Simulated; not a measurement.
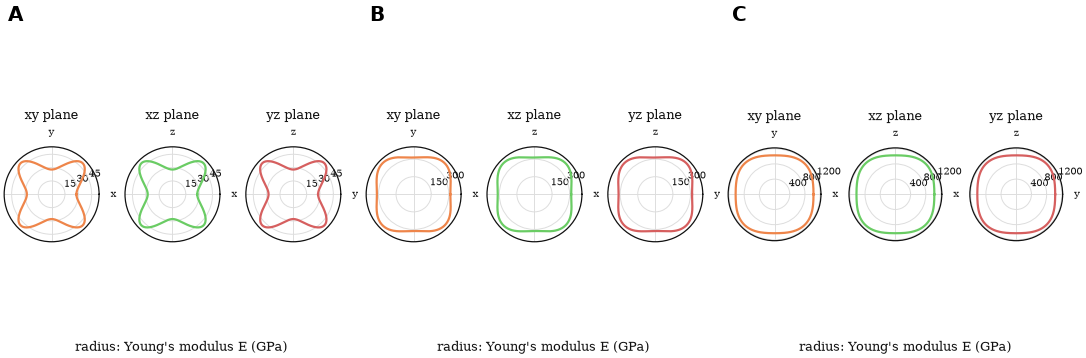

Each panel shows the Young's modulus as a function of direction in the xy, xz and yz planes for one of these solids: BP, F-43m (No. 216), 11.8 Å³/atom, ions relaxed; C, Fd-3m (No. 227), 5.7 Å³/atom, ions relaxed; CdS, F-43m (No. 216), 26.0 Å³/atom, ions relaxed.

Calculation: elastic stress-strain coefficients at zero temperature from small strains of the given cell, Voigt order xx yy zz yz xz xy, Cartesian axes of the cell vectors; plane waves with PAW datasets, Γ-centred k mesh. Level: PBE, no spin polarisation.

Question: Match the panels to the solids.

Answer: A is CdS (E along x, y, z: 27.8, 27.8, 27.8 GPa); B is BP (E along x, y, z: 313, 313, 313 GPa); C is C (E along x, y, z: 1030, 1030, 1030 GPa).

Time and hardware: 3 timed runs behind this (PBE elastic-constant; inputs of 2 atoms) took 9.8 to 83 s of wall time each, on one thread of Arm Neoverse V2. The hosts were shared with other jobs. The program was a development build.
